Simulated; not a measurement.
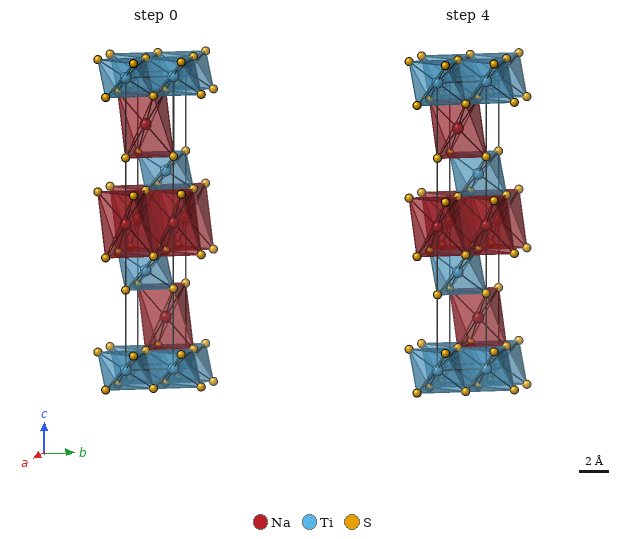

The structure of crystalline NaTiS₂ (set up in R-3m) before (left) and after (right) a relaxation, at one scale.

A polyhedral model of the conventional cell (3 times the calculation's cell), seen slightly off an axis. Lengths and directions refer to the drawn axes.

Case: cell and atoms relaxed from 1.0 times the given volume.

Level of theory: DFT, PBE, PAW with the program's default frozen-core files, scalar-relativistic. Set-up: plane-wave cutoff 420 eV; k-point mesh 11 × 11 × 11; occupations fermi dirac; smearing width 0.05 eV; no spin polarisation; cell and atoms relaxed; force threshold 0.005 eV/Å; at most 80 steps.

What changed between the two?

Answer. After 3 accepted moves (4 points after the start) the energy has fallen by 0.770 eV per cell of the calculation. Largest force component: 3.3 eV/Å at the start, 0.00033 eV/Å at the end. The pressure goes from 11.81 to 0.02 GPa. The SCF was repeated once at an unchanged geometry on a basis and grid sized afresh for the cell, which shifted the energy by 0.1 meV per cell of the calculation at most. The largest moves relative to the cell, 0.23 Å, are those of S atoms. Ti and Na stay in place. Cell: a = b 3.469 → 3.533 Å (+1.8 %), c 20.580 → 20.240 Å (−1.7 %). Volume +2.0 %. Some distances before and after: Na–S 2.982 → 2.818 Å, S–Ti 2.346 → 2.490 Å. Bond angles that change, for instance: Na–S–Ti 163.6° → 171.4°, Na–S–Na 71.1° → 77.6°, S–Na–S 108.9° → 102.4°. The space group stays R-3m (No. 166).

Cost: the run behind this (4 atoms in its input) needed 68 s of wall time on one thread of Arm Neoverse V1. Command: `dft run input.yaml --threads 1 --pin off --max-ram 3072MiB --backend cpu --events-out ev --progress --plain --runs-dir out`. The host was shared, and the program was a development build.
